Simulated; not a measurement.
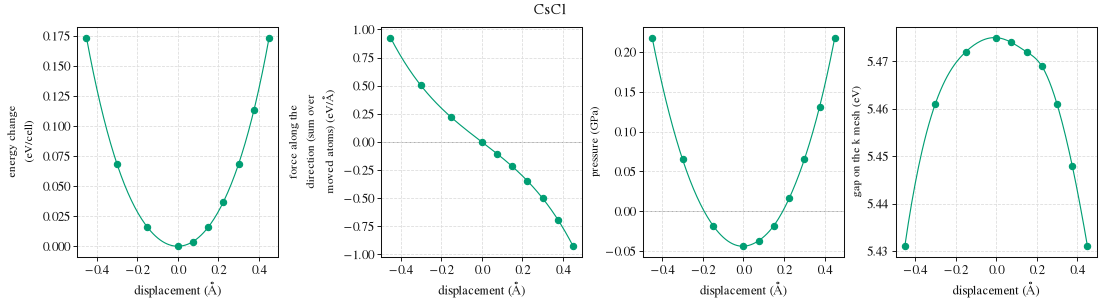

Plotted: energy change, force along the direction (sum over moved atoms), pressure and gap on the k mesh against displacement for CsCl, space group Fm-3m (No. 225).

The given structure:
```yaml
crystal:
  lattice:
    - [7.01388, 0.00000, 0.00000]
    - [0.00000, -7.01388, 0.00000]
    - [0.00000, 0.00000, -7.01388]
  atoms:
    - { symbol: Cs, position: [0.00000, 0.00000, 0.00000] }
    - { symbol: Cs, position: [0.50000, 0.50000, 0.00000] }
    - { symbol: Cs, position: [0.50000, 0.00000, 0.50000] }
    - { symbol: Cs, position: [0.00000, 0.50000, 0.50000] }
    - { symbol: Cl, position: [0.50000, 0.00000, 0.00000] }
    - { symbol: Cl, position: [0.00000, 0.50000, 0.00000] }
    - { symbol: Cl, position: [0.00000, 0.00000, 0.50000] }
    - { symbol: Cl, position: [0.50000, 0.50000, 0.50000] }
```

Method: one atom of a crystal moved along a line, all else fixed, by plane-wave density functional theory with PAW datasets, free energies less that of the undisturbed cell, pressure positive in compression; scalar-relativistic. Level: r2SCAN, no spin polarisation.

| setting | value |
| --- | --- |
| wave cutoff | 500 eV |
| k mesh | 4×4×4 |
| occupations | Gaussian |
| smearing width | 0.05 eV |
| k shift | (0, 0, 0) (mesh steps) |
| start | relaxed |
| moved atom | 1 |
| direction | (0, 0, 1) (Cartesian unit vector) |

The points at displacement −0.3, 0.15 and 0.45 follow from computed ones by symmetry.

> Does the undistorted structure sit at the bottom of the curve?

Yes: the energy rises on both sides of the starting structure, which is therefore a minimum along this path.

> How does the force along the direction (sum over moved atoms) vary with displacement?

It falls from 0.93 eV/Å at displacement −0.450 Å to −0.93 eV/Å at 0.450 Å, and changes sign near 0.00 Å.

Cost: 7 of the runs behind this (r2SCAN single point; inputs of 8 atoms) needed 26 to 50 s of wall time each (median 49 s), on one thread (processor not recorded). The program was a development build.
